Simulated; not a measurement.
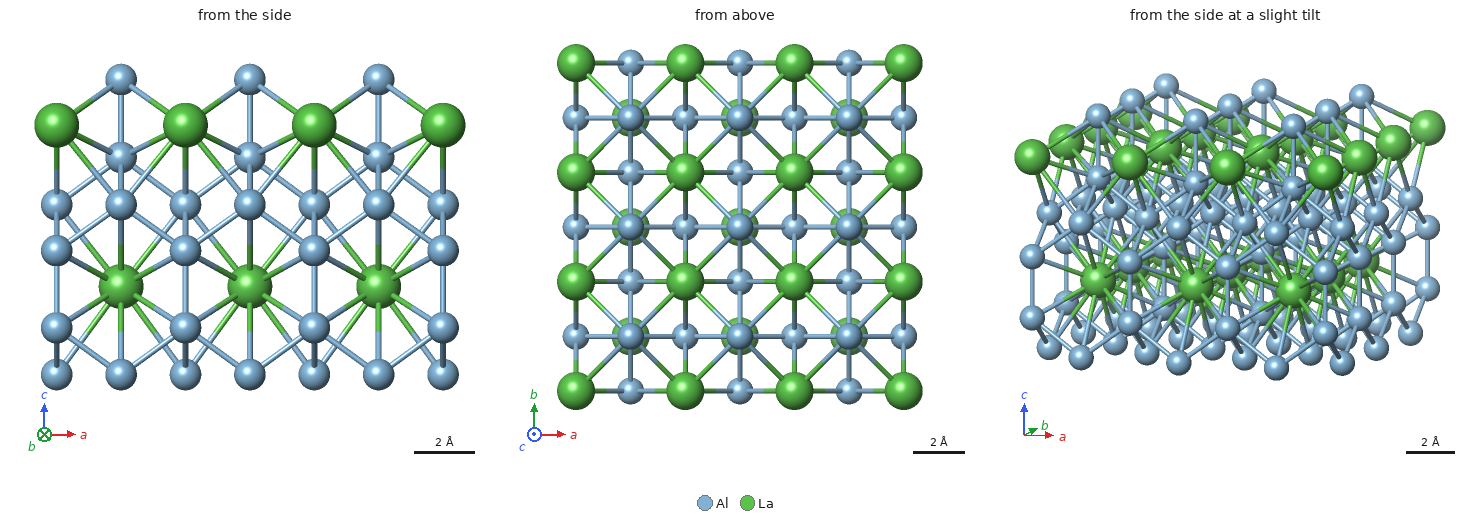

A ball-and-stick picture of a periodic slab, seen from the side, from above and from the side at a slight tilt. The surface normal points up in side views; the vacuum is left out. 3×3 cells are drawn in the plane, with atoms at the edges repeated.

The cell holds 2 La, 8 Al. The slab was cut from bulk LaAl4 (Immm).

Name the terminations.

The top face ends in Al, the bottom face in Al.

What is the thickness of the slab?

About 10 Å from the lowest to the highest atom.

Give the sequence of planes from the top.

Eight planes: Al / La / Al / Al / Al / La / Al / Al.

Which lattice plane is parallel to the surface?

(0 0 1).

Setup: unnamed code, DFT PBE, scalar-relativistic, plane waves, PAW; a 420 eV plane-wave basis, the zone sampled with 8×8×1 points, Gaussian smearing of 0.1 eV, no spin polarisation.

How much energy takes an electron from the Fermi level to the vacuum on each side?

4.35 eV at the top and 4.57 eV at the bottom.

Provenance: a structure based on an entry of the Materials Project, from which, or from its relaxed cell, a slab was cut. The atoms were relaxed in a fixed cell with DFT PBE, scalar-relativistic, plane waves, PAW.

Time and hardware: the PBE relaxation behind this (10 atoms in its input) took 1.8 min of wall time on 2 threads of Arm Neoverse V1, with a peak memory of 0.77 GiB. Command: `dft run input.yaml --threads 2 --pin off --max-ram 5632MiB --backend cpu --events-out ev --progress --plain --runs-dir out`. The host was shared, and the program was a development build.
